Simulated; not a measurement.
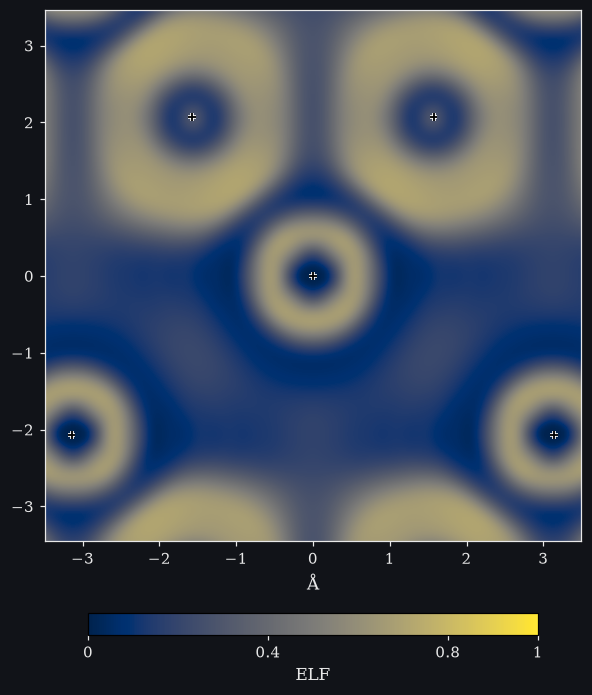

The electron localisation function on a plane through atoms (crosses mark nuclei in the plane).

All numbers below come from an electronic-structure code, DFT r2SCAN, scalar-relativistic, plane waves, PAW.

Candidates:
A. HfN, a = 3.14 Å, b = 3.14 Å, c = 5.43 Å, α = 90.00°, β = 90.00°, γ = 120.00°. Space group P6₃/mmc; a structure from a database of computed crystals, not necessarily the ambient phase.
B. TiAs, a = 3.59 Å, b = 3.59 Å, c = 6.29 Å, α = 90.00°, β = 90.00°, γ = 120.00°. Space group P6₃/mmc; computed without spin polarisation.

**Which system is this?**

Candidate B: TiAs on the (110) plane of the conventional cell, which holds Ti and As. Ti–As (2.60 Å): the ELF is about 0.50 at the midpoint.

Cost: of two timed runs behind this (r2SCAN cell relaxation), the shorter took 97 s of wall time and the longer 2 min, on one thread of Arm Neoverse V2 or Intel Xeon Platinum 8488C (Sapphire Rapids). Shared hosts; development build.
